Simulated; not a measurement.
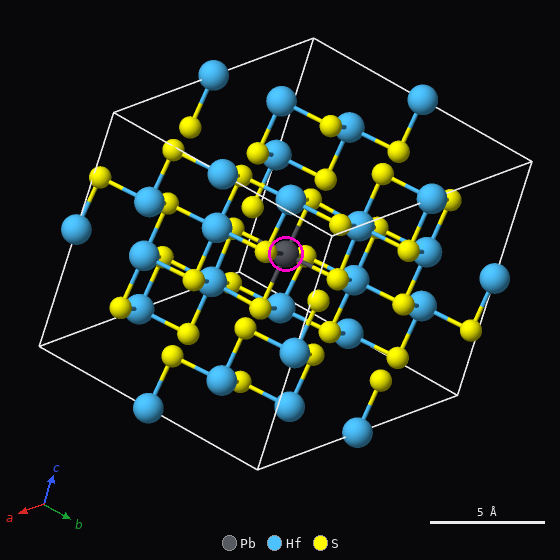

Structure drawing (ball-and-stick), viewed from a general direction. Thin lines show the supercell, with boundary atoms drawn in all their periodic places. The host is HfS$_{2}$, in a cell of 48 sites, and the cell is neutral. A ring marks the defect's site.

### What imperfection does the supercell contain?

Lead on a hafnium site (a substitutional impurity). It is bonded to six S in an octahedral arrangement at about 2.7 Å. Some metal-metal contacts may not be counted.

The atoms were relaxed in the host's cell with DFT PBE+D3(BJ), scalar-relativistic, plane waves, PAW.

Run time: the PBE+D3(BJ) relaxation behind this needed 1.9 min (wall time) on 4 threads of Intel Xeon 6975P-C (Granite Rapids). Shared machine; development build.
